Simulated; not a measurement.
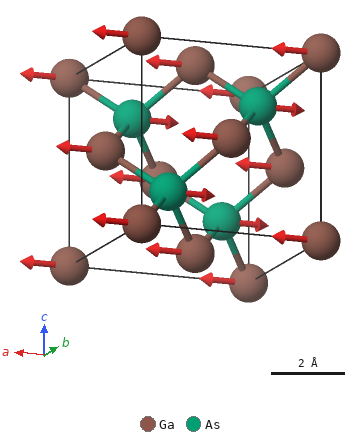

The lowest optical mode of crystalline GaAs relaxed at 16 GPa, space group F-43m (No. 216), at the zone centre. Displacements are drawn as red arrows; their common scale and sign are arbitrary. The picture is a ball-and-stick view of the conventional cell (4 times the calculation's cell), seen from a free direction. Lengths and directions refer to the drawn axes.

Computed with an electronic-structure code, DFT LDA, scalar-relativistic, plane waves, PAW. Set-up: plane-wave cutoff 420 eV; k-point mesh 12 × 12 × 12; occupations fixed; target pressure 16 GPa; no spin polarisation.

Frequencies are those without the non-analytic (LO–TO) term.

### Is this crystal at a minimum with respect to the drawn distortion?

Yes: this softest mode has a real frequency, and so have all others here. That speaks for this wave vector alone: the rest of the zone isn't judged here. This is the T₂ mode (triply degenerate; one member of the set is drawn) at 322 cm⁻¹, the only optical level, infrared- and Raman-active by symmetry. The Ga sublattice moves against the As sublattice, along a; the kinetic energy is shared as Ga 52 %, As 48 %. Its infrared intensity is 6.2 (D/Å)²/amu for the set. The value is the transverse one; the longitudinal partner lies at 338 cm⁻¹.

Time and hardware: the LDA phonon run behind this took 2.6 min (wall time) on one thread of Intel Xeon Platinum 8259CL (Skylake/Cascade Lake), with a peak memory of 1.2 GiB. Launch command: `dft run input.yaml --threads 1 --pin off --max-ram 3072MiB --backend cpu --events-out ev --progress --plain --runs-dir out`. The host was shared with other jobs. The program was a development build.
